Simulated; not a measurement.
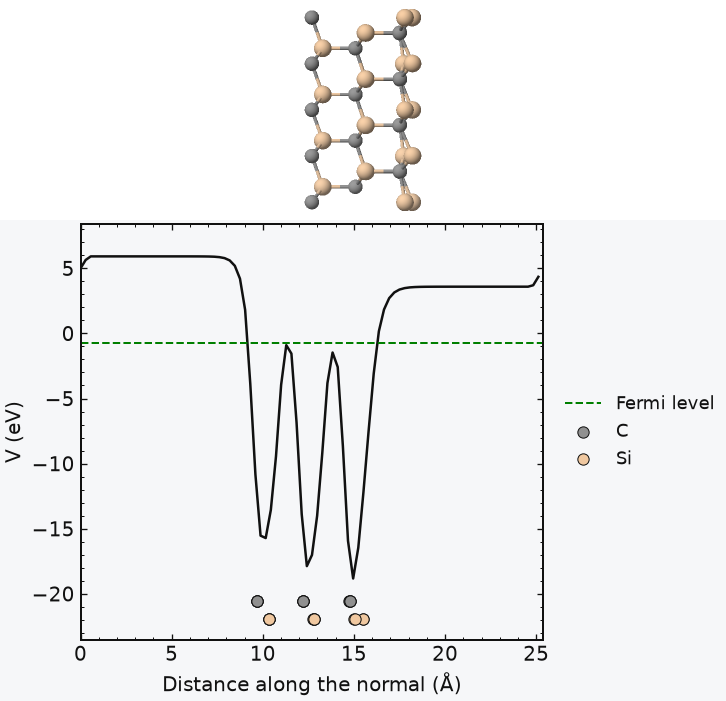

Write a caption with the findings.

Plane-averaged electrostatic potential energy of an electron across the slab; circles at the bottom mark the heights of the atoms. The structure is drawn too. System: a (111) slab cut from SiC (F-43m), ended by Si above and C below, 24 atoms in the cell, the slab at its places in the relaxed adsorbed structure. Method: DFT PBE+D3(BJ), scalar-relativistic, plane waves, PAW, no spin polarisation, 3×3×1 k mesh.

The work function is 4.36 eV at the right face and 6.69 eV at the left. The vacuum level is 2.33 eV higher at the left than at the right, so the slab carries a dipole along its normal; the ramp in the vacuum, at or near the edge of the plot, is the dipole correction that keeps each side flat. The outermost atoms are 5.8 Å apart, which leaves 19.6 Å of vacuum in a cell 25.4 Å high.

The atoms aren't at rest in this cell (largest force 3.2 eV/Å), so the relaxed material can differ.

The PBE+D3(BJ) single point behind this (24 atoms in its input) needed 19 s of wall time on 2 threads of Arm Neoverse V2, with a peak memory of 1.1 GiB. The host was shared, so the time is rough. The program was a development build.
